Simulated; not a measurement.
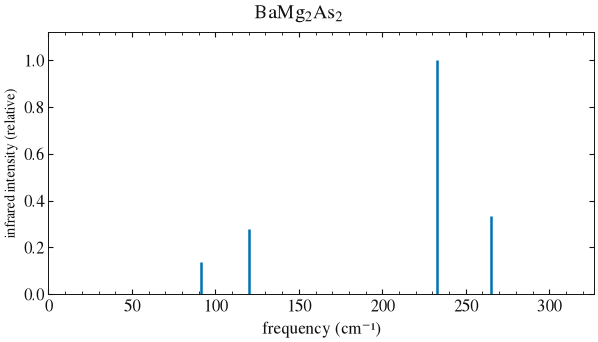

The figure shows the infrared spectrum of the zone-centre phonons for BaMg₂As₂, space group P-3m1 (No. 164). The spectrum is scaled to its strongest line. These are zero-field (TO) frequencies; inactive modes don't show.

Starting cell:
```
Ba Mg As
1.0
     4.46342    0.00000    0.00000
    -2.23171    3.86544    0.00000
     0.00000    0.00000    7.65030
Ba Mg As
1 2 2
Cartesian
  0.0000 0.0000 0.0000
  2.2317 1.2885 2.8767
  0.0000 2.5770 4.7735
  2.2317 1.2885 5.5852
  0.0000 2.5770 2.0651
```

Method: perturbation theory at the zone centre of a relaxed insulator, optical modes (intensities summed over a level), dielectric tensors and Born charges, a negative frequency is imaginary, spin-unpolarised plane waves. Level: PBEsol.

- periodic directions: 3
- potentials: PAW
- wave cutoff: 420 eV
- k mesh: 6×6×4

Which are the strongest infrared lines?

The strongest infrared line is at 233.0 cm⁻¹, followed by 265.1 (33 % of it), 120.0 (28 % of it) and 91.4 (14 % of it).

Note: response not fully shown to be converged on the k mesh.

The computed values:

```tsv
frequency (cm⁻¹)	degeneracy	infrared ((debye/Å)²/amu)
91.4	2	3.07
100.3	2	0
120.0	1	6.13
162.9	1	0
233.0	2	22.2
243.6	1	0
252.8	2	0
265.1	1	7.43
```

The PBEsol phonon run behind this took 90 s (wall time) on 4 threads of Intel Xeon Platinum 8488C (Sapphire Rapids), with a peak memory of 2 GiB. The command was `dft run input.yaml --threads 4 --pin off --max-ram 5529MiB --backend cpu --events-out ev --progress --plain --runs-dir out`. The host was shared, so the time is rough. The program was a development build.
